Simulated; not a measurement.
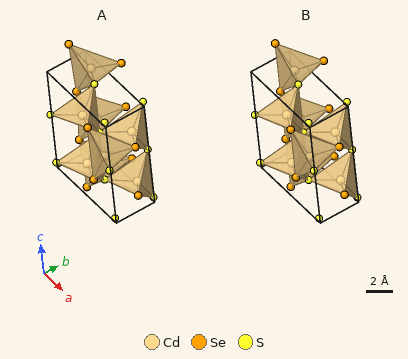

Two geometries of a defect cell of composition Cd$_{7}$Se$_{4}$S$_{4}$ (cell charge −2), drawn at one scale. One is the start of a relaxation, the other its converged end. A polyhedral model of the cell of the calculation, seen slightly off an axis.

Computed with an electronic-structure code, DFT PBE, scalar-relativistic, plane waves, PAW. Settings: plane-wave cutoff 420 eV; k-point mesh 4 × 4 × 4; occupations gaussian; smearing width 0.05 eV; no spin polarisation; atoms relaxed in a fixed cell; force threshold 0.02 eV/Å; at most 50 steps.

### Which of the two is the end point?

Structure A is the relaxed one. Case: Cd vacancy, atoms relaxed. The energy falls by 0.451 eV per cell of the calculation in 4 geometry steps. Largest force component: 0.6 eV/Å at the start, 0.0067 eV/Å at the end. The largest moves, 0.22 Å, are those of Se atoms. Largest moves by element: Se 0.22 Å, Cd 0.19 Å, S 0.04 Å. The cell doesn't change. Some distances before and after: Cd–S 2.569 → 2.670 Å, Cd–Se 2.655 → 2.739 Å, Cd–S 2.595 → 2.675 Å, Cd–S 2.595 → 2.541 Å. Bond angles that change, for instance: Se–Cd–Se 107.7° → 123.3°, Se–Cd–Se 107.7° → 122.2°, Cd–Se–Cd 111.2° → 102.5°.

Limits of the set-up: the periodic images lie only 8.2 Å apart, so the values are limited by the cell's size; the cell is charged, on a uniform background, and energies carry no finite-size correction.

Time and hardware: the PBE relaxation behind this (15 atoms in its input) needed 1.9 min of wall time on 4 threads of Intel Xeon Platinum 8559C (Emerald Rapids), with a peak memory of 2.2 GiB. The command was `dft run input.yaml --threads 4 --pin off --max-ram 9216MiB --backend cpu --events-out ev --progress --plain --runs-dir out`. The host was shared with other jobs. The program was a development build.
